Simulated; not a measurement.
# Two runs on CaHg

System: CaHg (Pm-3m, 2 atoms in the cell).
Method of run A: DFT PBE, scalar-relativistic, plane waves, PAW, no spin polarisation.

The structure derives from a Materials Project entry. Text and figures count atoms from 1; the logs count them from 0 in places.

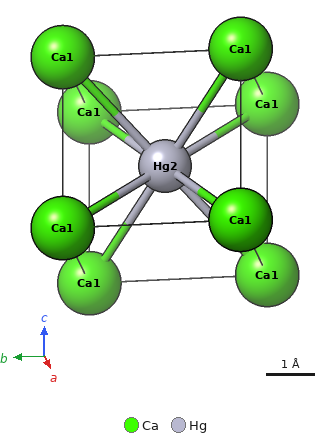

The structure as given in the input (ball-and-stick view of the cell of the calculation, seen at an oblique angle; atoms are numbered from 1 in the order of the input).

### Input file, run A
```yaml
crystal:
  lattice:
    - [3.75465468, 0.0, 0.0]
    - [0.0, 3.75465468, 0.0]
    - [0.0, 0.0, 3.75465468]
  atoms:
    - { symbol: Ca, position: [0.0, 0.0, 0.0] }
    - { symbol: Hg, position: [0.5, 0.5, 0.5] }
basis:
  ecutwfc: 420
kpoints:
  mp_grid: { grid: [12, 12, 12] }
hamiltonian:
  xc: pbe
scf:
  occupations: { method: gaussian, width: 0.1 }
output:
  forces: true
  stress: true
  eigenvalues: true
relax:
  adjacent_minimum: "off"
  f_tol: 0.005
  max_steps: 80
  cell: { stress_tol: 0.05 }
```

Launched with:
```bash
dft run input.yaml --threads 2 --pin off --max-ram 5120MiB --backend cpu --events-out ev --progress --plain --runs-dir out
```

Hardware: 2 threads of Arm Neoverse V1, 24 GiB of memory available, shared host.

### Output, shortened to warnings, some set-up lines, iterations and results (run A)
```
Basis set: ecut = 420 eV, 1021 PW (Γ), exchange–correlation on 54×54×54 points (8 copies of the dense FFT grid, shifted against one another)
Symmetry: 48 space group operations
k-points: 84 of 1728
Initial density: superposition of atomic densities (neutral atoms: chi_scale 0, normalization atom), corrected by the library's trained network
[...]
SCF iter   1: F=—  HF=-15631.427897 eV  |F-HF|=—  |Δ(HF+E_count)|=         —  Δρ=1.05e-3  dr2=7.97e-4  ethr=1.77e-3  ⟨swp⟩=5.9  Hψ=7920  notcnv=0
SCF iter   2: F=—  HF=-15631.428650 eV  |F-HF|=—  |Δ(HF+E_count)|=   7.54e-4  Δρ=7.48e-4  dr2=3.77e-4  ethr=2.66e-6  ⟨swp⟩=2.7  Hψ=3334  notcnv=0
SCF iter   3: F=—  HF=-15631.428690 eV  |F-HF|=—  |Δ(HF+E_count)|=   3.98e-5  Δρ=4.16e-4  dr2=1.08e-4  ethr=1.26e-6  ⟨swp⟩=2.0  Hψ=2210  notcnv=0
SCF iter   4: F=—  HF=-15631.428675 eV  |F-HF|=—  |Δ(HF+E_count)|=   1.52e-5  Δρ=2.02e-4  dr2=3.17e-5  ethr=3.60e-7  ⟨swp⟩=2.2  Hψ=2528  notcnv=0
SCF iter   5: F=—  HF=-15631.428672 eV  |F-HF|=—  |Δ(HF+E_count)|=   3.03e-6  Δρ=5.43e-5  dr2=2.95e-6  ethr=1.06e-7  ⟨swp⟩=2.4  Hψ=2123  notcnv=0
[... 22 lines ...]
SCF iter   4: F=—  HF=-15631.436719 eV  |F-HF|=—  |Δ(HF+E_count)|=   7.96e-8  Δρ=1.07e-6  dr2=3.16e-10  ethr=6.50e-12  ⟨swp⟩=2.1  Hψ=2654  notcnv=0
SCF iter   5: F=—  HF=-15631.436719 eV  |F-HF|=—  |Δ(HF+E_count)|=   2.37e-9  Δρ=2.36e-7  dr2=4.06e-11  ethr=1.05e-12  ⟨swp⟩=3.0  Hψ=2880  notcnv=0
SCF iter   6: F=-15631.436719 eV  HF=-15631.436719 eV  |F-HF|=7.28e-12  |Δ(HF+E_count)|=  1.09e-11  Δρ=6.76e-8  dr2=2.20e-12  ethr=1.00e-12  ⟨swp⟩=5.4  Hψ=6530  notcnv=0
SCF 4 converged in 6 iterations: F = -15631.436719 eV  dr2 = 2.20e-12
relax step   4: F+E_penalty+E_count = -15631.43671850 eV  Δ(F+E_penalty+E_count) = -3.200e-4 eV  max|allowed force component| = 7.889e-30 eV/Å  Δτ_max = 0.0000 Å  P = +0.006 …
basis re-selected at this cell: Δ(F+E_penalty+E_count) = -3.200e-4 eV, ΔP = -0.003 GPa vs the last step (what re-selecting the basis moved, of the pressure what is left beyond the Pulay correction that the steps carried, after the strain that the cell walked since its last selection, with what the …
SCF converged after 6 iterations
Free energy (F): -15631.436719 eV
Harris-Foulkes:  -15631.436719 eV  (|F-HF|=7.28e-12)
Internal energy: -15631.429778 eV  (E = F + TS)
E sigma→0 (E₀):  -15631.433248 eV
Entropy (-TS):   -0.006940 eV (-3.470 meV/atom)
Fermi energy:    10.625142 eV
--- Per-component energies (eV) ---
  E_band       = -595.211816
  E_kinetic    = 881.642147
  E_local      = -3709.917209  (includes V_loc(G=0)·N_el)
  E_nonlocal   = 133.792999
  E_hartree    = 1519.448455
  E_xc         = -358.518963
  E_vxc        = -434.611319  (∫ρ·V_xc dr)
  E_paw        = -10801.780582  (= ΣΔE_a)
  E_vpaw       = -505.016278  (= ΣTr[D̂ρ^β])
  E_aug_tail   = 0.000908  (compensation charges beyond the density's cutoff)
  E_ewald      = -3296.097533
  E_smearing   = -0.006940  (= −TS)
  E_closure    = 0.000000  (closes the sum)
  Σ components = -15631.436719   (vs F -15631.436719, Δ=0.00e0)
--- Forces (eV/Å), atoms counted from 1 ---
  atom   1  Ca    -0.00000000     0.00000000    -0.00000000
  atom   2  Hg    -0.00000000    -0.00000000     0.00000000
  max |Σ_I F_I| component: 1.79e-29 eV/Å
--- Stress (GPa, compression-positive) ---
        0.005575       0.000000       0.000000
        0.000000       0.005575       0.000000
        0.000000       0.000000       0.005575
  P = ⅓ Tr σ = 0.0056 GPa (0.056 kbar)
--- Relaxed structure (3 steps of the walk, 3 accepted, 1 SCFs on fresh bases) ---
  F+E_penalty+E_count = -15631.43671850 eV   max|allowed force component| = 7.889e-30 eV/Å   (the final SCF, on the basis selected at the relaxed cell)
  cell:  # Å, volume = 54.8505 Å³
    - [3.7995047368750963, -6.2592723192585165e-34, 1.925929944387236e-34]
    - [-6.2592723192585165e-34, 3.7995047368750963, 0.0]
    - [1.925929944387236e-34, 0.0, 3.7995047368750963]
  atoms:
    - { symbol: Ca, position: [-6.434446986835036e-86, 2.538007269060337e-36, 3.205903918841294e-36] }
    - { symbol: Hg, position: [0.5000000000000001, 0.5000000000000001, 0.5000000000000001] }
```

For run B the input was changed thus:
```diff
+  dispersion: d3bjatm
+  n_extra_bands: 8
```

What does this change do to the results?

The total energies belong to different models, so their difference says nothing on which is more stable or more accurate. The volume per atom goes from 27.43 to 26.06 Å³. The SCF takes 23 iterations over all geometry steps against 24.

### Output, shortened to warnings, some set-up lines, iterations and results (run B)
```
Basis set: ecut = 420 eV, 1021 PW (Γ), exchange–correlation on 54×54×54 points (8 copies of the dense FFT grid, shifted against one another)
Symmetry: 48 space group operations
k-points: 84 of 1728
Initial density: superposition of atomic densities (neutral atoms: chi_scale 0, normalization atom), corrected by the library's trained network
[...]
SCF iter   1: F=—  HF=-15632.129933 eV  |F-HF|=—  |Δ(HF+E_count)|=         —  Δρ=1.07e-3  dr2=1.02e-3  ethr=1.77e-3  ⟨swp⟩=7.0  Hψ=10358  notcnv=0  defer=21
SCF iter   2: F=—  HF=-15632.130678 eV  |F-HF|=—  |Δ(HF+E_count)|=   7.46e-4  Δρ=8.06e-4  dr2=4.15e-4  ethr=3.40e-6  ⟨swp⟩=2.6  Hψ=3551  notcnv=0  defer=25
SCF iter   3: F=—  HF=-15632.130703 eV  |F-HF|=—  |Δ(HF+E_count)|=   2.42e-5  Δρ=3.69e-4  dr2=9.19e-5  ethr=1.38e-6  ⟨swp⟩=2.2  Hψ=2308  notcnv=0  defer=25
SCF iter   4: F=—  HF=-15632.130702 eV  |F-HF|=—  |Δ(HF+E_count)|=   3.83e-7  Δρ=1.60e-4  dr2=2.51e-5  ethr=3.06e-7  ⟨swp⟩=2.1  Hψ=2364  notcnv=0  defer=25
SCF iter   5: F=—  HF=-15632.130699 eV  |F-HF|=—  |Δ(HF+E_count)|=   2.99e-6  Δρ=9.98e-5  dr2=1.02e-5  ethr=8.38e-8  ⟨swp⟩=1.2  Hψ=1824  notcnv=0  defer=25
[... 21 lines ...]
SCF iter   3: F=—  HF=-15632.132275 eV  |F-HF|=—  |Δ(HF+E_count)|=   2.13e-8  Δρ=1.60e-6  dr2=3.59e-10  ethr=7.18e-11  ⟨swp⟩=2.3  Hψ=2742  notcnv=0
SCF iter   4: F=—  HF=-15632.132275 eV  |F-HF|=—  |Δ(HF+E_count)|=  2.98e-10  Δρ=2.53e-7  dr2=4.34e-11  ethr=1.20e-12  ⟨swp⟩=2.2  Hψ=2612  notcnv=0
SCF iter   5: F=-15632.132275 eV  HF=-15632.132275 eV  |F-HF|=3.64e-12  |Δ(HF+E_count)|=  3.64e-12  Δρ=7.22e-8  dr2=4.19e-12  ethr=1.00e-12  ⟨swp⟩=5.5  Hψ=7170  notcnv=0
SCF 4 converged in 5 iterations: F = -15632.132275 eV  dr2 = 4.19e-12
relax step   4: F+E_penalty+E_count = -15632.13227502 eV  Δ(F+E_penalty+E_count) = +1.480e-4 eV  max|allowed force component| = 5.285e-29 eV/Å  Δτ_max = 0.0000 Å  P = +0.002 …
basis re-selected at this cell: Δ(F+E_penalty+E_count) = +1.480e-4 eV, ΔP = +0.001 GPa vs the last step (what re-selecting the basis moved, of the pressure what is left beyond the Pulay correction that the steps carried, after the strain that the cell walked since its last selection, with what the …
SCF converged after 5 iterations
Free energy (F): -15632.132275 eV
Harris-Foulkes:  -15632.132275 eV  (|F-HF|=3.64e-12)
Internal energy: -15632.125513 eV  (E = F + TS)
E sigma→0 (E₀):  -15632.128894 eV
Entropy (-TS):   -0.006762 eV (-3.381 meV/atom)
Fermi energy:    11.316891 eV
--- Per-component energies (eV) ---
  E_band       = -575.225307
  E_kinetic    = 882.893428
  E_local      = -3617.081552  (includes V_loc(G=0)·N_el)
  E_nonlocal   = 133.665623
  E_hartree    = 1482.803867
  E_xc         = -359.110504
  E_vxc        = -435.423136  (∫ρ·V_xc dr)
  E_paw        = -10801.716905  (= ΣΔE_a)
  E_vpaw       = -504.888383  (= ΣTr[D̂ρ^β])
  E_aug_tail   = 0.000925  (compensation charges beyond the density's cutoff)
  E_ewald      = -3352.868009
  E_disp       = -0.712387  (pairwise vdW)
  E_smearing   = -0.006762  (= −TS)
  E_closure    = -0.000000  (closes the sum)
  Σ components = -15632.132275   (vs F -15632.132275, Δ=0.00e0)
--- Forces (eV/Å), atoms counted from 1 ---
  atom   1  Ca    -0.00000000     0.00000000    -0.00000000
  atom   2  Hg     0.00000000    -0.00000000     0.00000000
  max |Σ_I F_I| component: 9.62e-29 eV/Å
--- Stress (GPa, compression-positive) ---
        0.002440      -0.000000      -0.000000
       -0.000000       0.002440       0.000000
       -0.000000       0.000000       0.002440
  P = ⅓ Tr σ = 0.0024 GPa (0.024 kbar)
--- Relaxed structure (3 steps of the walk, 3 accepted, 1 SCFs on fresh bases) ---
  F+E_penalty+E_count = -15632.13227502 eV   max|allowed force component| = 5.285e-29 eV/Å   (the final SCF, on the basis selected at the relaxed cell)
  cell:  # Å, volume = 52.1113 Å³
    - [3.7351718450615046, 1.2438297557500897e-34, -6.419766481290786e-35]
    - [1.2438297557500897e-34, 3.7351718450615046, 0.0]
    - [-6.419766481290786e-35, 0.0, 3.7351718450615046]
  atoms:
[...]
```

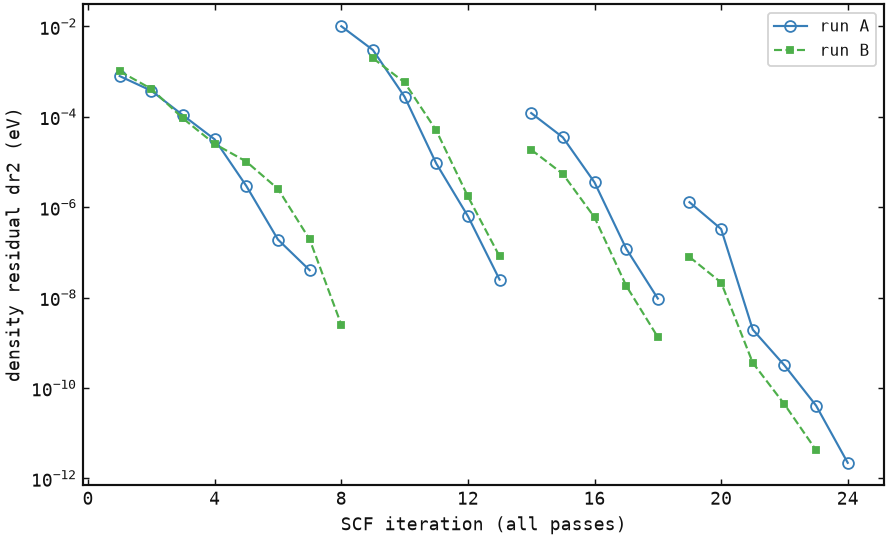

Convergence of the two runs: density residual dr2 against the SCF iteration. A break in a curve parts two SCF passes. Run A takes 24 iterations in all, and run B takes 23.

### The two runs side by side

| quantity | run A | run B |
| --- | --- | --- |
| outcome | converged | converged |
| free energy per atom (eV) | −7815.7184 | −7816.0661 |
| energy per atom, smearing taken to zero (eV) | −7815.7166 | −7816.0644 |
| gap on the mesh (eV) | 0.00 | 0.00 |
| pressure (GPa) | 0.01 | 0.00 |
| volume per atom (Å³) | 27.43 | 26.06 |
| largest force (eV/Å) | 0.000 | 0.000 |
| SCF iterations | 24 | 23 |
| irreducible k-points | 84 | 84 |
| wall time (shared host) | 10 s | 11 s |

For both runs: Spin–orbit coupling is left out, which matters for Hg.
